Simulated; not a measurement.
**Run report: PbSi₃₁, geometry relaxation (part 1 of 2)**

PbSi₃₁ (defect cell, 32 atoms in the cell), computed with DFT PBE, scalar-relativistic, plane waves, PAW, no spin polarisation.

The structure derives from a Materials Project entry. It belongs to a series of runs on one base structure; here: Pb_Si, charge +0, atoms relaxed at the host's cell.

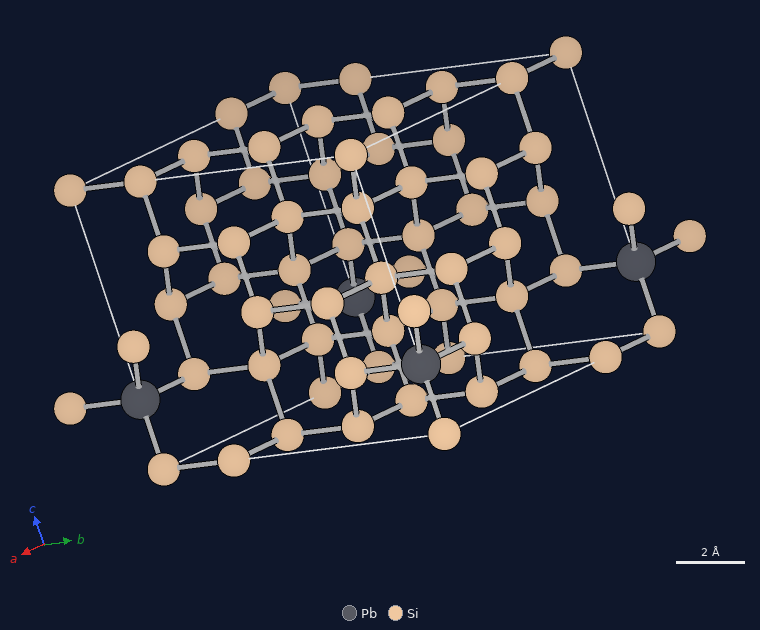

The input geometry (ball-and-stick view of the cell of the calculation, seen at an oblique angle; bonded neighbours outside the cell are drawn too). Near neighbours in the crystal (not all of them lie inside the picture): Pb has 4 Si at 2.37 Å; Si has 4 Si at 2.37 Å; Si has 1 Pb at 2.37 Å and 3 Si at 2.37 Å.

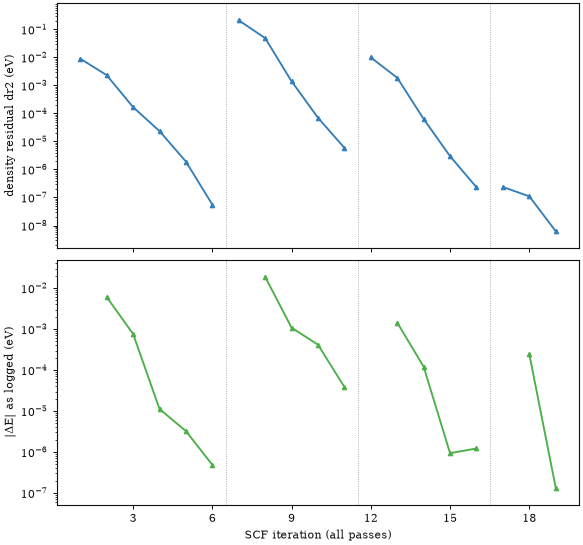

Convergence of the self-consistent field: density residual dr2 and size of the energy change against the SCF iteration. The dotted lines part the SCF passes of the relaxation: geometry steps, rejected trials and re-solves on a re-selected basis. The passes take 6, 5, 5 and 3 iterations.

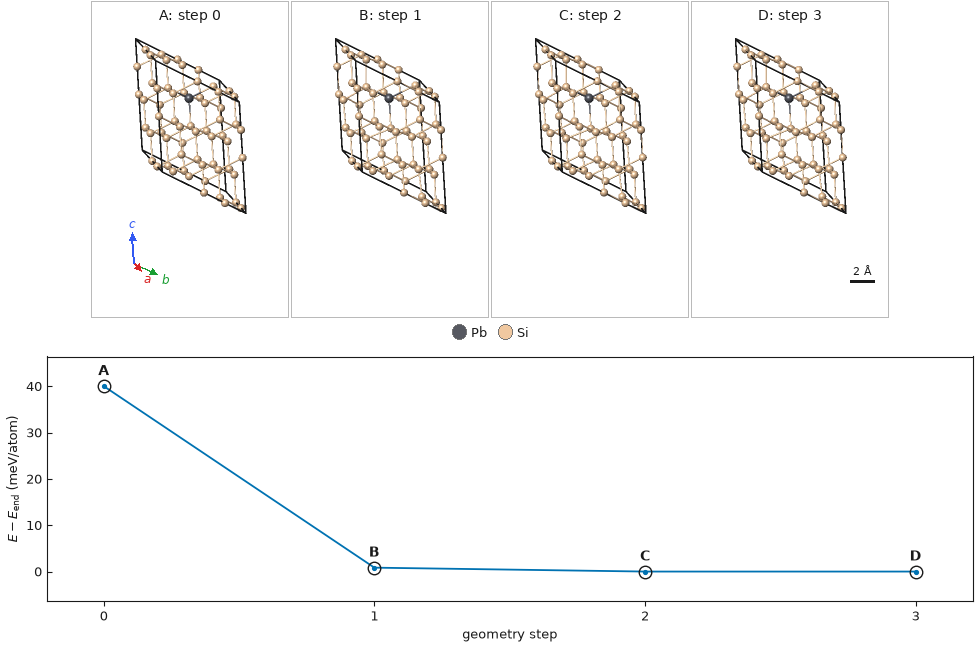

Frames of the relaxation (ball-and-stick view of the cell of the calculation (origin shifted), seen slightly off an axis) above the curves, on which the letters mark them (the first geometry is step 0 here and step 1 in the log).

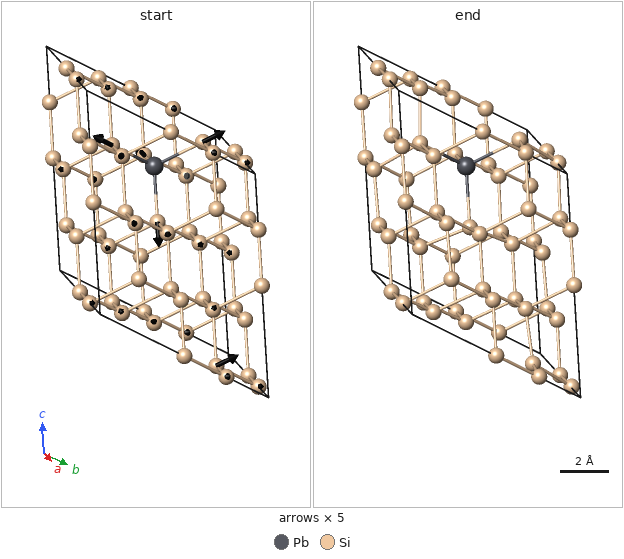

Before (left) and after (right) the relaxation, at one scale (ball-and-stick view of the cell of the calculation (origin shifted), seen slightly off an axis). The black arrows give the displacements, magnified 5 times. The energy falls by 40.0 meV per atom in 3 geometry steps. The largest force component goes from 1.9 to 0.022 eV/Å. The largest moves, 0.22 Å, are those of Si20, Si25, Si26 and Si29. Pb stays in place. The cell stays as it was. Among the contacts that change: Pb1–Si20 2.369 → 2.589 Å, Si10–Si25 2.369 → 2.342 Å, Si10–Si21 2.369 → 2.349 Å. Among the angles that change: Si20–Si9–Si30 109.5° → 104.8°, Pb1–Si20–Si5 109.5° → 105.1°, Si5–Si20–Si8 109.5° → 113.5°. (Atoms are counted from 1 in the order of the input.)

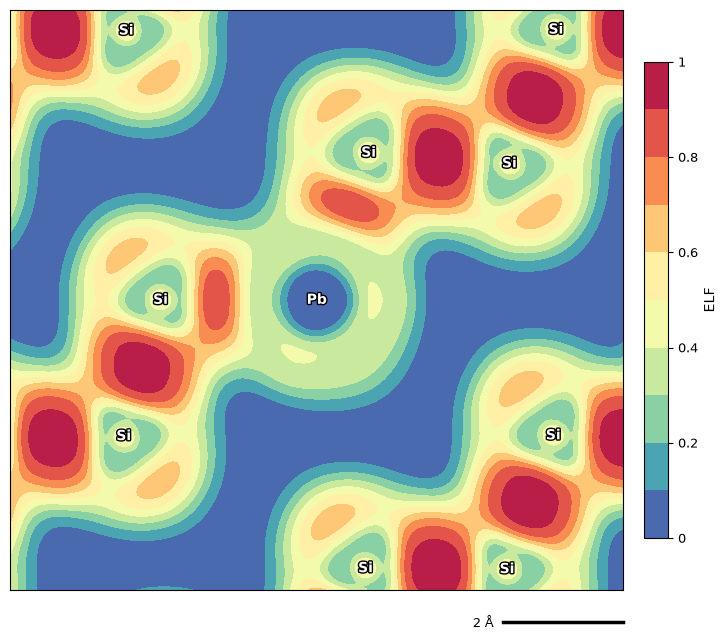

Electron localisation function on the (11̄0) plane of the calculation cell. Si–Si (2.35 Å): the ELF peaks at about 0.95 between the atoms, which marks a shared electron pair. Si–Pb (2.59 Å): the ELF is about 0.60 at the midpoint. The plotted fields are those of the smooth pseudo-waves, so they aren't physical inside the PAW spheres.

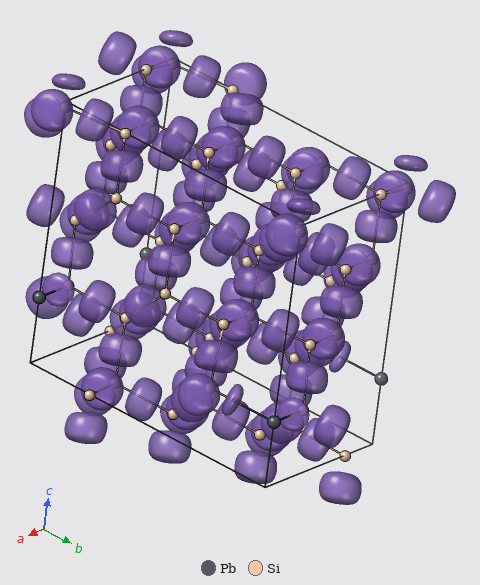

Isosurface of the ELF at 0.75 (purple), seen slightly off an axis. Core shells and regions of very low density are left out. Sticks mark near contacts. The outline is the calculation cell. Values along some short contacts: Si–Pb (2.59 Å): the ELF is about 0.60 at the midpoint.

These pictures come from the run below.

### Input
```yaml
crystal:
  lattice:
    - [-5.4700936619, 5.4700936619, -5.4700936619]
    - [-5.4700936619, -5.4700936619, 5.4700936619]
    - [5.4700936619, 5.4700936619, 5.4700936619]
  atoms:
    - { symbol: Pb, position: [0.0, 0.0, 0.25] }
    - { symbol: Si, position: [0.75, 0.25, 0.25] }
    - { symbol: Si, position: [0.75, 0.0, 0.5] }
    - { symbol: Si, position: [0.5, 0.5, 0.25] }
    - { symbol: Si, position: [0.5, 0.25, 0.5] }
    - { symbol: Si, position: [0.5, 0.0, 0.75] }
    - { symbol: Si, position: [0.25, 0.75, 0.25] }
    - { symbol: Si, position: [0.25, 0.5, 0.5] }
    - { symbol: Si, position: [0.25, 0.25, 0.75] }
    - { symbol: Si, position: [0.25, 0.0, 0.0] }
    - { symbol: Si, position: [0.0, 0.75, 0.5] }
    - { symbol: Si, position: [0.0, 0.5, 0.75] }
    - { symbol: Si, position: [0.0, 0.25, 0.0] }
    - { symbol: Si, position: [0.75, 0.75, 0.75] }
    - { symbol: Si, position: [0.75, 0.5, 0.0] }
    - { symbol: Si, position: [0.5, 0.75, 0.0] }
    - { symbol: Si, position: [0.75, 0.75, 0.5] }
    - { symbol: Si, position: [0.5, 0.0, 0.5] }
    - { symbol: Si, position: [0.5, 0.75, 0.75] }
    - { symbol: Si, position: [0.25, 0.25, 0.5] }
    - { symbol: Si, position: [0.25, 0.0, 0.75] }
    - { symbol: Si, position: [0.25, 0.75, 0.0] }
    - { symbol: Si, position: [0.0, 0.5, 0.5] }
    - { symbol: Si, position: [0.0, 0.25, 0.75] }
    - { symbol: Si, position: [0.0, 0.0, 0.0] }
    - { symbol: Si, position: [0.0, 0.75, 0.25] }
    - { symbol: Si, position: [0.75, 0.5, 0.75] }
    - { symbol: Si, position: [0.75, 0.25, 0.0] }
    - { symbol: Si, position: [0.75, 0.0, 0.25] }
    - { symbol: Si, position: [0.5, 0.5, 0.0] }
    - { symbol: Si, position: [0.5, 0.25, 0.25] }
    - { symbol: Si, position: [0.25, 0.5, 0.25] }
  host:
    lattice:
      - [0.0, 2.735046831, 2.735046831]
      - [2.735046831, 0.0, 2.735046831]
      - [2.735046831, 2.735046831, 0.0]
    atoms:
      - { symbol: Si, position: [0.25, 0.25, 0.25] }
      - { symbol: Si, position: [0.0, 0.0, 0.0] }
basis:
  ecutwfc: 420
  xc_grid: 2
kpoints:
  mp_grid: { grid: [2, 2, 2], shift: [0.5, 0.5, 0.5] }
hamiltonian:
  xc: pbe
scf:
  occupations: { method: gaussian, width: 0.02 }
output:
  forces: true
  stress: false
  eigenvalues: true
  charged_corrections: { defect_position: [0.0, 0.0, 0.25] }
  write_density: true
  write_potential: true
  elf: true
  volumetric_format: npy
relax:
  adjacent_minimum: "off"
  f_tol: 0.03
  max_steps: 40
```

Command:
```bash
dft run input.yaml --threads 8 --pin off --max-ram 16384MiB --backend cpu --events-out ev --progress --plain --runs-dir out
```

### What the program printed
```
Engine: dft, x86_64-unknown-linux-gnu
Pseudopotentials: kind: paw
Pseudopotential: Pb, paw, valence charge 14, recommended cutoff 420 eV (normal), Pb.paw
Pseudopotential: Si, paw, valence charge 4, recommended cutoff 420 eV (normal), Si.paw
Functional definition: PBE
  parameter kappa = 0.804
  parameter beta = 0.06672455060314922
  exchange = pbe_x(kappa = kappa, mu = beta*pi^2/3)
  correlation = pbe_c(beta = beta)
Crystal: 32 atoms, lattice volume = 654.703 Å³
Basis set: ecut = 420 eV, 12839 PW (Γ), exchange–correlation on 128×128×128 points (8 copies of the dense FFT grid, shifted against one another)
Bands: 101, of which v1, the nominal top of the filled ones, is band 69 counted from 1 (68 counted from 0)
Symmetry: 24 space group operations
Space group: I-43m (ITA 217), of the structure as read, at distance tolerance 8.7e-5 Å
k-points: 2 of 8 (time reversal used)
Non-local potential: Pb, projectors of the file, l = 0: 2, l = 1: 2, l = 2: 2, l = 3: 2
Non-local potential: Si, projectors of the file, l = 0: 2, l = 1: 2, l = 2: 2
PAW form: soft (Blöchl's): semilocal exchange-correlation on the pseudo side does not see the compensation charge
PAW one-centre angular grid: Pb, 590 points (default); XC on 64 Gauss nodes
PAW one-centre angular grid: Si, 110 points (default); XC on 64 Gauss nodes
Initial density: superposition of atomic densities (neutral atoms: chi_scale 0, normalization atom), corrected by the library's trained network
Initial wavefunctions: pseudopotential atomic-orbital guess
Functional: x = pbe(κ = 0.804, μ = 0.2195149727645171), c = pbe(β = 0.06672455060314922)
SCF iter   1: F=—  HF=-31613.671332 eV  |F-HF|=—  |Δ(HF+E_count)|=         —  Δρ=1.20e-3  dr2=9.00e-3  ethr=1.77e-3  ⟨swp⟩=9.0  Hψ=1192  notcnv=0  defer=25
preconditioner: auto → Resta (q_TF=auto, 2.105 Å⁻¹)  ε∞=4.8  [insulator: Δε(μ)=1.285 eV  Ē_g=8.772 eV  σ=0.020 eV  W_gap=1.00  n_scr=86 (ndim 8)  ℏωp=17.0 eV  f_vac=0.000  D(μ)=0.00/eV (n_scr^D=0)  ε∞_Penn≈4.8]
SCF iter   2: F=—  HF=-31613.677394 eV  |F-HF|=—  |Δ(HF+E_count)|=   6.06e-3  Δρ=6.52e-4  dr2=2.32e-3  ethr=6.52e-6  ⟨swp⟩=3.0  Hψ=418  notcnv=0  defer=39
SCF iter   3: F=—  HF=-31613.678157 eV  |F-HF|=—  |Δ(HF+E_count)|=   7.63e-4  Δρ=1.65e-4  dr2=1.68e-4  ethr=1.68e-6  ⟨swp⟩=2.0  Hψ=299  notcnv=0  defer=39
SCF iter   4: F=—  HF=-31613.678168 eV  |F-HF|=—  |Δ(HF+E_count)|=   1.12e-5  Δρ=5.57e-5  dr2=2.34e-5  ethr=1.21e-7  ⟨swp⟩=2.0  Hψ=299  notcnv=0  defer=39
iter 5 did not close the SCF: its close was put off for the readings that it lacked (scf_convergence_deferred on its scf_iter line)
SCF iter   5: F=-31613.678171 eV  HF=-31613.678171 eV  |F-HF|=8.24e-8  |Δ(HF+E_count)|=   3.25e-6  Δρ=1.37e-5  dr2=1.91e-6  ethr=1.69e-8  ⟨swp⟩=3.0  Hψ=318  notcnv=0  defer=39
SCF iter   6: F=-31613.678172 eV  HF=-31613.678172 eV  |F-HF|=2.02e-8  |Δ(HF+E_count)|=   4.86e-7  Δρ=2.47e-6  dr2=5.58e-8  ethr=1.38e-9  ⟨swp⟩=21.0  Hψ=2158  notcnv=0
SCF 1 converged in 6 iterations: F = -31613.678172 eV  dr2 = 5.58e-8
  greatest PAW one-centre occupation: 0.974 electrons in one spin orbital (limit 2), on the Pb atom at site 0 (counted from 0), in its partial waves of l = 2
relax step   1: F+E_penalty+E_count = -31613.67817173 eV  Δ(F+E_penalty+E_count) = +0.000e0 eV  max|allowed force component| = 1.868e0 eV/Å  Δτ_max = 0.0000 Å  (6 SCF iters, dr2 threshold 2.25e-5 eV, accepted)
Initial density: handed on by an earlier stage of this run
Initial wavefunctions: those handed on with the density
iter 1 solved again at ethr=1.52e-4 eV; its pass at ethr=3.10e-3 eV (dr2=2.10e-1 eV) is discarded
SCF iter   1: F=—  HF=-31614.949086 eV  |F-HF|=—  |Δ(HF+E_count)|=         —  Δρ=5.97e-3  dr2=2.11e-1  ethr=1.52e-4  ⟨swp⟩=1.5  Hψ=972  notcnv=0  defer=43
preconditioner: auto → Resta (q_TF=auto, 2.105 Å⁻¹)  ε∞=4.8  [insulator: Δε(μ)=1.098 eV  Ē_g=8.702 eV  σ=0.020 eV  W_gap=1.00  n_scr=86 (ndim 8)  ℏωp=17.0 eV  f_vac=0.000  D(μ)=0.00/eV (n_scr^D=0)  ε∞_Penn≈4.8]
SCF iter   2: F=—  HF=-31614.930219 eV  |F-HF|=—  |Δ(HF+E_count)|=   1.89e-2  Δρ=3.23e-3  dr2=4.86e-2  ethr=1.52e-4  ⟨swp⟩=2.5  Hψ=296  notcnv=0  defer=43
SCF iter   3: F=—  HF=-31614.931301 eV  |F-HF|=—  |Δ(HF+E_count)|=   1.08e-3  Δρ=5.33e-4  dr2=1.40e-3  ethr=3.52e-5  ⟨swp⟩=3.5  Hψ=317  notcnv=0  defer=45
SCF iter   4: F=—  HF=-31614.931717 eV  |F-HF|=—  |Δ(HF+E_count)|=   4.16e-4  Δρ=7.54e-5  dr2=7.01e-5  ethr=1.02e-6  ⟨swp⟩=2.5  Hψ=331  notcnv=0  defer=45
SCF iter   5: F=-31614.931762 eV  HF=-31614.931756 eV  |F-HF|=5.55e-6  |Δ(HF+E_count)|=   3.86e-5  Δρ=2.46e-5  dr2=5.91e-6  ethr=5.08e-8  ⟨swp⟩=21.5  Hψ=2290  notcnv=0
SCF 2 converged in 5 iterations: F = -31614.931762 eV  dr2 = 5.91e-6
  greatest PAW one-centre occupation: 0.975 electrons in one spin orbital (limit 2), on the Pb atom at site 0 (counted from 0), in its partial waves of l = 2
relax step   2: F+E_penalty+E_count = -31614.93176152 eV  Δ(F+E_penalty+E_count) = -1.254e0 eV  max|allowed force component| = 1.296e-1 eV/Å  Δτ_max = 0.1958 Å  (5 SCF iters, dr2 threshold 1.00e-4 eV, accepted)
SCF iter   1: F=—  HF=-31614.960264 eV  |F-HF|=—  |Δ(HF+E_count)|=         —  Δρ=1.13e-3  dr2=9.94e-3  ethr=4.66e-5  ⟨swp⟩=4.0  Hψ=443  notcnv=0  defer=45
preconditioner: auto → Resta (q_TF=auto, 2.105 Å⁻¹)  ε∞=4.9  [insulator: Δε(μ)=1.064 eV  Ē_g=8.688 eV  σ=0.020 eV  W_gap=1.00  n_scr=86 (ndim 8)  ℏωp=17.0 eV  f_vac=0.000  D(μ)=0.00/eV (n_scr^D=0)  ε∞_Penn≈4.9]
SCF iter   2: F=—  HF=-31614.958821 eV  |F-HF|=—  |Δ(HF+E_count)|=   1.44e-3  Δρ=5.82e-4  dr2=1.87e-3  ethr=7.20e-6  ⟨swp⟩=1.5  Hψ=236  notcnv=0  defer=45
SCF iter   3: F=—  HF=-31614.958700 eV  |F-HF|=—  |Δ(HF+E_count)|=   1.21e-4  Δρ=1.13e-4  dr2=6.36e-5  ethr=1.35e-6  ⟨swp⟩=2.0  Hψ=247  notcnv=0  defer=45
SCF iter   4: F=—  HF=-31614.958701 eV  |F-HF|=—  |Δ(HF+E_count)|=   9.38e-7  Δρ=1.68e-5  dr2=2.97e-6  ethr=4.61e-8  ⟨swp⟩=2.0  Hψ=271  notcnv=0  defer=45
SCF iter   5: F=-31614.958702 eV  HF=-31614.958702 eV  |F-HF|=2.42e-7  |Δ(HF+E_count)|=   1.22e-6  Δρ=5.25e-6  dr2=2.32e-7  ethr=7.61e-10  ⟨swp⟩=18.5  Hψ=1890  notcnv=0
SCF 3 converged in 5 iterations: F = -31614.958702 eV  dr2 = 2.32e-7
relax step   3: F+E_penalty+E_count = -31614.95870231 eV  Δ(F+E_penalty+E_count) = -2.694e-2 eV  max|allowed force component| = 2.197e-2 eV/Å  Δτ_max = 0.0242 Å  (5 SCF iters, dr2 threshold 1.05e-6 eV, accepted)
iter 1 solved again at ethr=1.71e-10 eV; its pass at ethr=3.10e-3 eV (dr2=2.36e-7 eV) is discarded
SCF iter   1: F=—  HF=-31614.958948 eV  |F-HF|=—  |Δ(HF+E_count)|=         —  Δρ=5.37e-6  dr2=2.37e-7  ethr=1.71e-10  ⟨swp⟩=1.0  Hψ=484  notcnv=0
preconditioner: auto → Resta (q_TF=auto, 2.105 Å⁻¹)  ε∞=4.9  [insulator: Δε(μ)=1.063 eV  Ē_g=8.687 eV  σ=0.020 eV  W_gap=1.00  n_scr=86 (ndim 8)  ℏωp=17.0 eV  f_vac=0.000  D(μ)=0.00/eV (n_scr^D=0)  ε∞_Penn≈4.9]
SCF iter   2: F=—  HF=-31614.958702 eV  |F-HF|=—  |Δ(HF+E_count)|=   2.46e-4  Δρ=3.44e-6  dr2=1.10e-7  ethr=1.71e-10  ⟨swp⟩=2.0  Hψ=285  notcnv=0
SCF iter   3: F=-31614.958702 eV  HF=-31614.958702 eV  |F-HF|=4.31e-9  |Δ(HF+E_count)|=   1.35e-7  Δρ=8.48e-7  dr2=6.28e-9  ethr=7.25e-11  ⟨swp⟩=8.0  Hψ=1087  notcnv=0
SCF 4 converged in 3 iterations: F = -31614.958702 eV  dr2 = 6.28e-9
relax step   4: F+E_penalty+E_count = -31614.95870235 eV  Δ(F+E_penalty+E_count) = -4.641e-8 eV  max|allowed force component| = 2.197e-2 eV/Å  Δτ_max = 0.0000 Å  (3 SCF iters, accepted)
SCF converged after 3 iterations
Free energy (F): -31614.958702 eV
Harris-Foulkes:  -31614.958702 eV  (|F-HF|=4.31e-9)
Internal energy: -31614.958702 eV  (E = F + TS)
E sigma→0 (E₀):  -31614.958702 eV
Fermi energy:    6.456512 eV
--- Per-component energies (eV) ---
  E_band       = 69.050576
  E_kinetic    = 1545.036133
  E_local      = -2489.827214  (includes V_loc(G=0)·N_el)
  E_nonlocal   = 1155.631660
  E_hartree    = 930.037447
  E_xc         = -1930.710585
  E_vxc        = -1580.820313  (∫ρ·V_xc dr)
  E_paw        = -26307.674625  (= ΣΔE_a)
  E_vpaw       = -421.045382  (= ΣTr[D̂ρ^β])
  E_aug_tail   = 0.000243  (compensation charges beyond the density's cutoff)
  E_ewald      = -4517.451761
  E_smearing   = -0.000000  (= −TS)
  E_closure    = -0.000000  (closes the sum)
  Σ components = -31614.958702   (vs F -31614.958702, Δ=0.00e0)
```

Timing: the PBE relaxation behind this (32 atoms in its input) took 6.5 s of wall time on 8 threads of Intel Xeon 6975P-C (Granite Rapids), with a peak memory of 1.1 GiB. The machine was shared, so the time is rough. The program was a development build.
